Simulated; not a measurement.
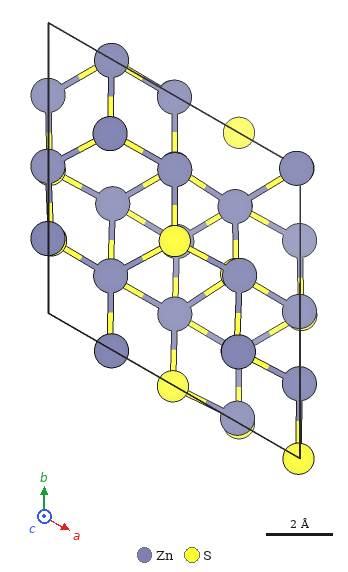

A crystal of ZnS (set up in P1), before the relaxation. The picture is a ball-and-stick view of the cell of the calculation, seen along the c axis.

The calculation used DFT PBE, scalar-relativistic, plane waves, PAW.

The input:
```yaml
crystal:
  lattice:
    - [5.4423574058, 5.4423574058, -5.4423574058]
    - [-5.4423574058, -5.4423574058, -5.4423574058]
    - [-5.4423574058, 5.4423574058, 5.4423574058]
  atoms:
    - { symbol: Zn, position: [0.2552265678, 0.504811232, 0.2491811802] }
    - { symbol: Zn, position: [0.5019926314, 0.2480968158, 0.2412034875] }
    - { symbol: Zn, position: [0.7511790895, 0.0142038897, 0.2483390862] }
    - { symbol: Zn, position: [0.7598737424, 0.5106029345, 0.7570071944] }
    - { symbol: Zn, position: [-0.0023574828, 0.5051477018, 0.503758027] }
    - { symbol: Zn, position: [0.2471144799, 0.2526601497, 0.5020241101] }
    - { symbol: Zn, position: [0.5007232865, -0.0054435821, 0.4976381536] }
    - { symbol: Zn, position: [0.741764631, 0.7381718243, 0.5054648172] }
    - { symbol: Zn, position: [0.9981560815, 0.7494609558, 0.2491992863] }
    - { symbol: Zn, position: [0.5098940684, 0.5020287336, 0.0080143312] }
    - { symbol: Zn, position: [0.7548693779, 0.2447704681, -0.0028370585] }
    - { symbol: Zn, position: [-0.0024398927, 0.2562481257, 0.755705998] }
    - { symbol: Zn, position: [0.2505227417, 0.9961073752, 0.7508660354] }
    - { symbol: Zn, position: [0.5018258132, 0.7452464844, 0.7495391826] }
    - { symbol: Zn, position: [-0.0138412245, -0.0077377552, -0.0060123543] }
    - { symbol: Zn, position: [0.2447504783, 0.7408637094, -0.0112743022] }
    - { symbol: S, position: [0.2561352566, 0.5061448865, 0.0058808818] }
    - { symbol: S, position: [0.502749541, 0.2485235324, 0.0052641479] }
    - { symbol: S, position: [0.7570698094, -8.52057e-05, 0.0079604262] }
    - { symbol: S, position: [0.7459720031, 0.5083699709, 0.5009143816] }
    - { symbol: S, position: [0.0049423689, 0.4965384114, 0.247822901] }
    - { symbol: S, position: [0.2462469478, 0.2468654667, 0.2499923003] }
    - { symbol: S, position: [0.4945968445, -0.0040723365, 0.2509326052] }
    - { symbol: S, position: [0.7482691507, 0.7439865645, 0.2428091394] }
    - { symbol: S, position: [-0.0015615977, 0.745741058, 0.0058168902] }
    - { symbol: S, position: [0.5020052773, 0.4995850029, 0.7454268705] }
    - { symbol: S, position: [0.7483430305, 0.2444421701, 0.7452789044] }
    - { symbol: S, position: [0.0102888684, 0.2560982198, 0.5051855055] }
    - { symbol: S, position: [0.2457484576, -0.0025230945, 0.4987261578] }
    - { symbol: S, position: [0.5021814832, 0.7530112761, 0.5076230585] }
    - { symbol: S, position: [-0.0061975051, -0.0038480627, 0.7490465971] }
    - { symbol: S, position: [0.2457752453, 0.7428846829, 0.7486320869] }
basis:
  ecutwfc: 420
  xc_grid: 2
kpoints:
  mp_grid: { grid: [2, 2, 2], shift: [0.5, 0.5, 0.5] }
hamiltonian:
  xc: pbe
scf:
  occupations: { method: gaussian, width: 0.02 }
output:
  forces: true
  stress: false
  eigenvalues: true
relax:
  adjacent_minimum: "off"
  f_tol: 0.03
  max_steps: 25
```

Command:
```bash
dft run input.yaml --threads 8 --pin off --max-ram 16384MiB --backend cpu --events-out ev --progress --plain --runs-dir out
```

What does the optimiser find from here?

The atom that moves furthest is Zn3 (0.14 Å roughly along [0 −3 1]). By element the largest moves are Zn 0.14 Å, S 0.11 Å. The lattice vectors keep their values. Among the contacts that change: Zn8–S20 2.166 → 2.354 Å, Zn3–S24 2.521 → 2.358 Å, Zn15–S19 2.230 → 2.356 Å, Zn10–S24 2.248 → 2.355 Å. Bond angles that change, for instance: Zn2–S23–Zn3 102.6° → 109.4°, Zn3–S19–Zn15 114.8° → 109.5°, S19–Zn3–S23 114.7° → 109.5°. The space group (tolerance 0.01 Å) goes from P1 (No. 1) to F-43m (No. 216). After 2 accepted moves (3 points after the start) the energy has fallen by 24.0 meV per atom. Largest force component: 1.3 eV/Å at the start, 0.012 eV/Å at the end. 1 step only repeated the SCF at the same geometry. Cost: 51 s on 8 threads of Arm Neoverse V1 (shared host), peak memory 2.3 GiB.

History of the run:

```json
{"step": "0", "E − E(0), meV/atom": "0.00", "largest force component, eV/Å": "1.2845", "note": ""}
{"step": "1", "E − E(0), meV/atom": "-17.00", "largest force component, eV/Å": "0.6543", "note": ""}
{"step": "2", "E − E(0), meV/atom": "-23.96", "largest force component, eV/Å": "0.0128", "note": ""}
{"step": "3", "E − E(0), meV/atom": "-23.96", "largest force component, eV/Å": "0.0124", "note": "same geometry, SCF repeated"}
```

The end point in the same view:

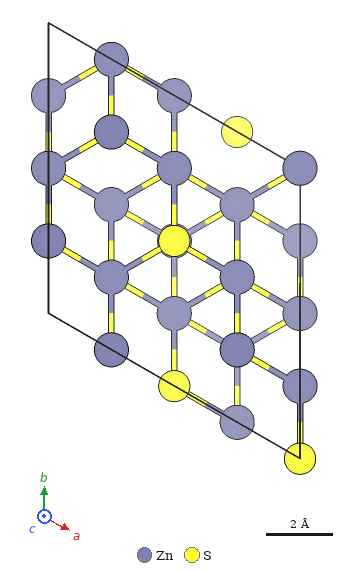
